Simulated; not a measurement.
**Run report: La2AlNi9, density-of-states calculation (part 2 of 2)**

La2AlNi9 (disordered cell, 12 atoms in the cell); DFT PBEsol, scalar-relativistic, plane waves, PAW, no spin polarisation; cutoff 420 eV, 2×2×2 k-mesh, Gaussian smearing of 0.05 eV. The structure derives from a Materials Project entry. It belongs to a series of runs on one base structure; here: the glass on a finer mesh.

Geometry of the input (Å; fractional positions):
```
5.6205  0.0000  0.0000
0.0000  5.6205  0.0000
0.0000  0.0000  5.6205
Al 0.7489  0.5657  0.7196
La 0.7930  0.0177  0.1755
La 0.3101  0.5395  0.1482
Ni 0.9582  0.3284  0.4747
Ni 0.2963  0.5465  0.6238
Ni 0.1506  0.9146  0.5392
Ni 0.8139  1.0141  0.7152
Ni 0.3062  0.0386  0.1731
Ni 0.8052  0.5362  0.1537
Ni 0.4501  -0.1321  0.7952
Ni 0.1592  0.2119  0.8192
Ni 0.4948  0.2005  0.5637
```

Output, continued
```
  k-point 1: bands = ["-88.0153", "-87.8862", "-87.8473", "-87.8352", "-87.8101", "-87.7798", "-87.7450", "-87.4990", "-87.3240", "-48.7453", "-48.6819", "-48.6054", "-48.5409", "-48.5119", "-48.4899", "-48.4722", "-48.4557", "-48.4135", "-48.4103", "-48.3958", "-48.3692", "-48.3571", "-48.3344", "-48.3024", "-48.2946", "-48.2790", "-48.2338", "-48.2187", "-48.2072", "-48.1660", "-48.1138", "-48.0769", "-47.9871", "-47.9636", "-47.9057", "-47.8159", "-16.6250", "-16.5300", "-0.9593", "-0.8183",
      "-0.7902", "-0.6638", "-0.3714", "-0.3190", "7.8440", "9.7529", "10.2745", "10.5570", "10.7468", "10.9575", "11.1349", "11.2148", "11.3953", "11.5937", "11.6548", "11.8266", "11.9005", "12.0059", "12.0686", "12.1241", "12.3287", "12.4418", "12.4909", "12.5416", "12.6169", "12.6712", "12.7542", "12.8038", "12.8385", "12.9921", "13.0787", "13.0991", "13.1884", "13.2883", "13.3643", "13.4039", "13.5184", "13.5922", "13.6036", "13.6621",
      "13.7336", "13.8179", "13.8880", "13.9266", "14.0023", "14.0407", "14.1894", "14.2310", "14.3868", "14.4510", "14.6448", "14.7593", "14.7824", "14.8397", "15.0582", "15.6062", "16.4878", "16.6228", "16.8532", "17.0695", "17.1483", "17.1685", "17.5958", "17.6945", "17.8880", "17.9135", "17.9290", "18.2161", "18.2412", "18.3203", "18.3998", "18.4297", "18.4362", "18.4532", "18.4969", "18.5101", "18.6004", "19.0602", "19.5058", "19.7328",
      "20.3558", "20.7293", "20.8284", "20.9400", "21.3337", "21.6485", "21.6734", "22.1544", "22.5310", "22.9463", "23.4254", "24.4386", "25.1989", "25.3420", "26.1454", "26.9986", "27.1951", "27.5825", "27.7075", "27.9363", "27.9981", "28.3024", "28.4941", "29.0705", "29.7605", "29.8812", "30.6198", "30.6984", "31.2147", "31.4435", "31.7570", "32.0588", "32.2550", "32.4549", "32.8748", "32.9252", "33.2322", "33.2862", "33.4156", "33.5385",
      "33.7075", "33.8666", "34.1477", "34.3255", "34.6218", "34.8487", "35.6927", "35.8487", "36.2599", "37.2114", "37.4793", "37.6076", "37.9254", "38.3321", "39.1253", "39.2221", "39.6136", "39.6728"]
  k-point 2: bands = ["-88.0152", "-87.8860", "-87.8470", "-87.8356", "-87.8114", "-87.7788", "-87.7448", "-87.4990", "-87.3240", "-48.7496", "-48.6758", "-48.6099", "-48.5358", "-48.5079", "-48.5055", "-48.4565", "-48.4522", "-48.4308", "-48.4099", "-48.3951", "-48.3688", "-48.3471", "-48.3267", "-48.3111", "-48.2948", "-48.2789", "-48.2358", "-48.2191", "-48.2087", "-48.1658", "-48.1136", "-48.0768", "-47.9871", "-47.9636", "-47.9057", "-47.8159", "-16.6038", "-16.5519", "-0.8296", "-0.7185",
      "-0.6645", "-0.6092", "-0.5808", "-0.5342", "8.1949", "8.3907", "10.5227", "10.8808", "10.9736", "11.1274", "11.2685", "11.3806", "11.4329", "11.6542", "11.7235", "11.8042", "11.9212", "12.0036", "12.1387", "12.1902", "12.2923", "12.3438", "12.4379", "12.5018", "12.5872", "12.6627", "12.7825", "12.8377", "12.9442", "12.9594", "13.0957", "13.1650", "13.2502", "13.3169", "13.3304", "13.4019", "13.4490", "13.5504", "13.6408", "13.7881",
      "13.8054", "13.8327", "14.0324", "14.0607", "14.1003", "14.1776", "14.1935", "14.2641", "14.6118", "14.6301", "14.6899", "14.7858", "14.9186", "15.0932", "15.1413", "15.4692", "15.6213", "15.9586", "16.1336", "16.4258", "16.6478", "17.3221", "17.3971", "17.5340", "17.7208", "18.1593", "18.1852", "18.2461", "18.2766", "18.3066", "18.3764", "18.4380", "18.4468", "18.5730", "18.6154", "18.6558", "18.7012", "18.7972", "18.9147", "19.6298",
      "19.7658", "20.2189", "20.5645", "21.2012", "21.4501", "22.1473", "22.3230", "22.8441", "23.4453", "24.2066", "24.6884", "24.9193", "25.3448", "25.6774", "26.0354", "26.3196", "26.5743", "26.7958", "27.1855", "27.8259", "28.0224", "28.4543", "29.3367", "29.4934", "29.7753", "30.0436", "30.1405", "30.4703", "30.6648", "30.7461", "30.8891", "31.2845", "31.5132", "31.7444", "31.9963", "32.3564", "32.4812", "33.0131", "33.3784", "33.5551",
      "33.7197", "33.8605", "34.1544", "34.5408", "34.8135", "35.8341", "36.5425", "36.8023", "37.1791", "37.9938", "38.1115", "38.2899", "38.4846", "38.6832", "39.1233", "39.1775", "39.2624", "39.4967"]
  k-point 7: bands = ["-88.0149", "-87.8870", "-87.8459", "-87.8358", "-87.8118", "-87.7790", "-87.7445", "-87.4990", "-87.3240", "-48.7674", "-48.6435", "-48.6016", "-48.5615", "-48.5220", "-48.4930", "-48.4553", "-48.4503", "-48.4282", "-48.4055", "-48.4026", "-48.3726", "-48.3387", "-48.3192", "-48.3171", "-48.2940", "-48.2767", "-48.2444", "-48.2162", "-48.2091", "-48.1666", "-48.1139", "-48.0769", "-47.9869", "-47.9636", "-47.9057", "-47.8159", "-16.5966", "-16.5479", "-1.0789", "-0.9519",
      "-0.7546", "-0.7389", "-0.3626", "-0.3068", "8.8159", "9.3674", "9.8740", "10.1835", "10.9843", "11.1447", "11.3103", "11.3742", "11.4340", "11.5798", "11.7105", "11.9591", "12.0549", "12.2092", "12.2708", "12.3355", "12.3735", "12.4557", "12.5588", "12.6443", "12.7528", "12.8144", "12.8870", "13.0254", "13.0362", "13.0618", "13.1447", "13.2271", "13.2618", "13.4326", "13.4748", "13.5038", "13.5825", "13.6806", "13.7354", "13.8030",
      "13.8695", "13.8939", "13.9799", "14.0428", "14.1327", "14.1923", "14.2257", "14.2454", "14.2738", "14.3601", "14.3938", "14.4956", "14.5245", "14.7077", "14.9065", "14.9349", "15.0212", "16.2503", "16.4166", "16.5861", "16.7708", "16.9215", "17.1892", "17.6940", "17.8119", "18.1597", "18.2097", "18.2317", "18.2628", "18.2791", "18.3128", "18.3646", "18.3948", "18.4786", "18.4996", "18.5286", "18.5651", "18.5979", "18.6104", "19.2426",
      "19.7320", "20.9005", "20.9614", "21.4349", "21.7180", "22.1525", "22.9802", "23.0662", "23.5636", "23.8970", "24.0924", "24.2961", "25.0900", "25.2229", "25.4572", "26.0973", "26.1155", "26.3863", "26.6178", "26.9049", "27.2930", "28.1489", "28.3365", "29.2608", "29.6748", "30.0418", "30.3843", "30.5704", "30.8364", "30.9463", "31.1325", "31.3474", "31.4770", "31.9768", "32.2088", "32.8601", "34.0666", "34.2790", "34.5403", "34.8991",
      "35.0849", "35.2082", "35.4368", "35.5926", "35.9040", "36.2681", "37.0183", "37.4981", "37.7619", "37.8796", "38.0107", "38.0842", "38.2928", "38.4158", "38.6714", "38.8577", "39.2000", "39.5108"]
--- Löwdin populations: 12 sites ---
  site symbol       q [e]
     0     Al      3.5088
     1     La     11.4510
     2     La     11.3844
     3     Ni     17.6899
     4     Ni     17.6639
     5     Ni     17.7208
     6     Ni     17.6562
     7     Ni     17.6965
     8     Ni     17.7135
     9     Ni     17.6936
    10     Ni     17.7335
    11     Ni     17.6721
  spilling = 0.007571 (of n_electrons = 187.000000)
--- Bader charges: 12 sites ---
  site symbol  charge [e]  shift [e]
     0     Al      1.6118     0.0029
     1     La      1.1832     0.0016
     2     La      1.2260     0.0007
     3     Ni     -0.6995     0.0006
     4     Ni     -0.4045     0.0006
     5     Ni     -0.2106     0.0000
     6     Ni     -0.4295     0.0011
     7     Ni     -0.4510     0.0003
     8     Ni     -0.8228     0.0014
     9     Ni     -0.5182     0.0006
    10     Ni     -0.2401     0.0003
    11     Ni     -0.2446     0.0002
  estimated error of the sums over rays = 9.0e-4 e
```

File bader_charges.tsv
```
# site	symbol	x_ang	y_ang	z_ang	partial_charge_e	electrons	volume_ang3	relative_density_drop	shared_charge_e	partial_wave_shift_e
# quadrature_error_electrons = 9.0e-4
0	Al	4.2093	3.1796	4.0444	1.61176	11.38824	8.86	-	1.61176	0.00288
1	La	4.4572	0.0993	0.9861	1.18320	55.81680	19.79	-	1.18320	0.00157
2	La	1.7432	3.0325	0.8330	1.22595	55.77405	19.96	-	1.22595	0.00069
3	Ni	5.3858	1.8457	2.6682	-0.69945	28.69945	14.48	-	-0.69945	0.00059
4	Ni	1.6654	3.0714	3.5062	-0.40452	28.40452	13.90	-	-0.40452	0.00058
5	Ni	0.8462	5.1405	3.0308	-0.21059	28.21059	12.94	-	-0.21059	0.00004
6	Ni	4.5747	5.6997	4.0198	-0.42953	28.42953	13.94	-	-0.42953	0.00115
7	Ni	1.7212	0.2169	0.9731	-0.45103	28.45103	14.95	-	-0.45103	0.00031
8	Ni	4.5256	3.0137	0.8637	-0.82282	28.82282	18.73	-	-0.82282	0.00137
9	Ni	2.5298	-0.7424	4.4693	-0.51820	28.51820	13.81	-	-0.51820	0.00060
10	Ni	0.8950	1.1910	4.6044	-0.24014	28.24014	12.74	-	-0.24014	0.00026
11	Ni	2.7810	1.1269	3.1681	-0.24464	28.24464	13.47	-	-0.24464	0.00024
```

File populations.tsv
```
# site	symbol	l	j	q
# orbitals = lowdin
# n_electrons = 187.000000
# spilling = 0.007571
# projection_atom_La: [Kr 4d10] 4f0 5s2 5p6 5d1 6s2
0	Al	0_3S	-	1.138295
0	Al	1_3P	-	2.370538
1	La	0_5S	-	1.927367
1	La	0_6S	-	0.671604
1	La	1_5P	-	5.914598
1	La	2_5D	-	2.587543
1	La	3_4F	-	0.349937
2	La	0_5S	-	1.930052
2	La	0_6S	-	0.670334
2	La	1_5P	-	5.925987
2	La	2_5D	-	2.527459
2	La	3_4F	-	0.330616
3	Ni	0_3S	-	1.985262
3	Ni	0_4S	-	0.774127
3	Ni	1_3P	-	5.990010
3	Ni	2_3D	-	8.940522
4	Ni	0_3S	-	1.988531
4	Ni	0_4S	-	0.796213
4	Ni	1_3P	-	5.992789
4	Ni	2_3D	-	8.886378
5	Ni	0_3S	-	1.992412
5	Ni	0_4S	-	0.850287
5	Ni	1_3P	-	5.995173
5	Ni	2_3D	-	8.882912
6	Ni	0_3S	-	1.987429
6	Ni	0_4S	-	0.784746
6	Ni	1_3P	-	5.992165
6	Ni	2_3D	-	8.891876
7	Ni	0_3S	-	1.987330
7	Ni	0_4S	-	0.781874
7	Ni	1_3P	-	5.989753
7	Ni	2_3D	-	8.937497
8	Ni	0_3S	-	1.985538
8	Ni	0_4S	-	0.757455
8	Ni	1_3P	-	5.986851
8	Ni	2_3D	-	8.983634
9	Ni	0_3S	-	1.989046
9	Ni	0_4S	-	0.832613
9	Ni	1_3P	-	5.993727
9	Ni	2_3D	-	8.878165
10	Ni	0_3S	-	1.991349
10	Ni	0_4S	-	0.853575
10	Ni	1_3P	-	5.994427
10	Ni	2_3D	-	8.894110
11	Ni	0_3S	-	1.992008
11	Ni	0_4S	-	0.793662
11	Ni	1_3P	-	5.995264
11	Ni	2_3D	-	8.891212
```

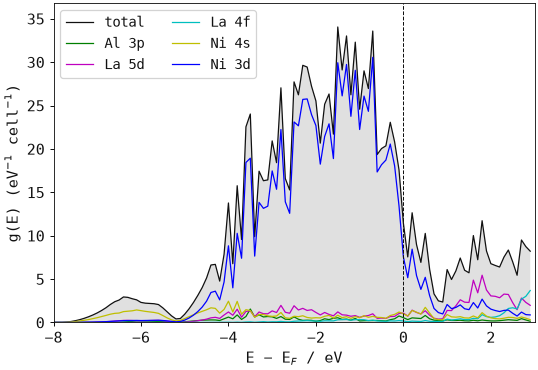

**Figure 1.** Density of states (projected on Löwdin-orthogonalised atomic shells), with energies from the Fermi level. There are states at the Fermi level: a metal at this level of theory.

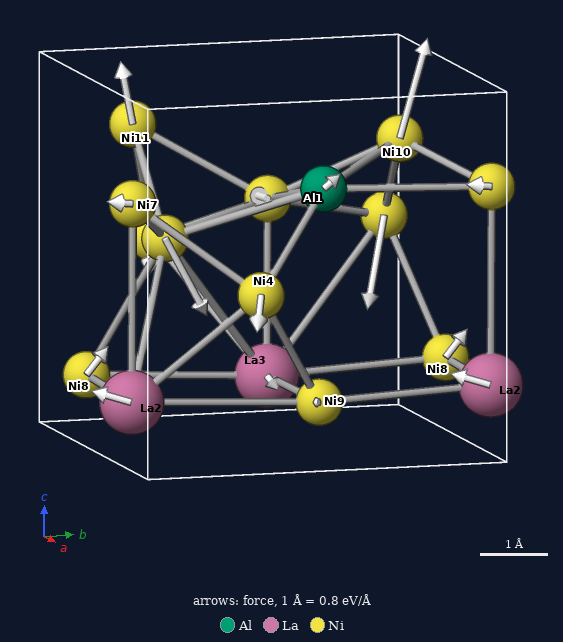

**Figure 2.** Forces on the atoms as white arrows (ball-and-stick view of the cell of the calculation, seen slightly off an axis; atoms are numbered from 1 in the order of the input). The largest act on Ni10 (1.26 eV/Å); Ni6 (1.19 eV/Å); Ni12 (1.14 eV/Å); Ni11 (0.81 eV/Å), among others. 

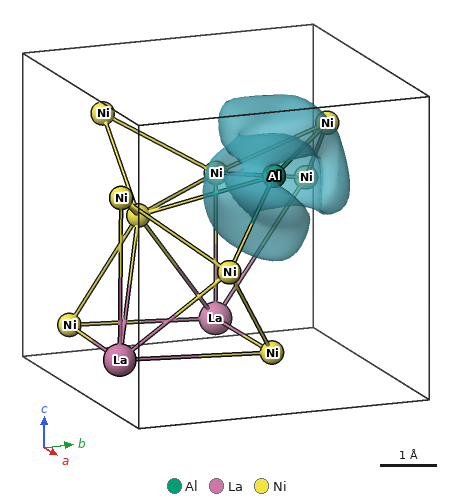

**Figure 3.** Isosurface of the ELF at 0.45 (cyan), seen slightly off an axis. Core shells and regions of very low density are left out. Sticks mark near contacts. The outline is the calculation cell. Along the contacts the grid gives the following. Ni–Ni (2.21 Å): the ELF is about 0.25 at the midpoint (no shared electron pair). Al–Ni (2.25 Å): the ELF peaks at about 0.65 between the atoms. In a PAW calculation such maps are meaningful between the atoms, not at the nuclei.

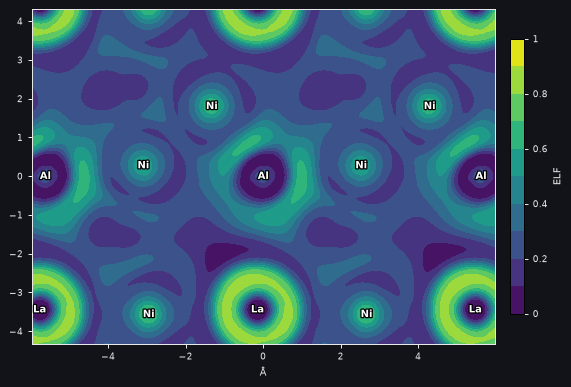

**Figure 4.** ELF on the (101) plane of the calculation cell. Al–Ni (2.25 Å): the ELF peaks at about 0.65 between the atoms. The strong features right at La and Ni lie inside the PAW spheres (semicore, d or f shells) and say nothing about bonding.

The PBEsol single point behind this (12 atoms in its input) needed 21 s of wall time on 8 threads of Arm Neoverse V2, with a peak memory of 1.2 GiB. Launch command: `dft run input.yaml --threads 8 --pin off --max-ram 14336MiB --backend cpu --events-out ev --progress --plain --runs-dir out`. The host was shared, so the time is rough. The program was a development build.
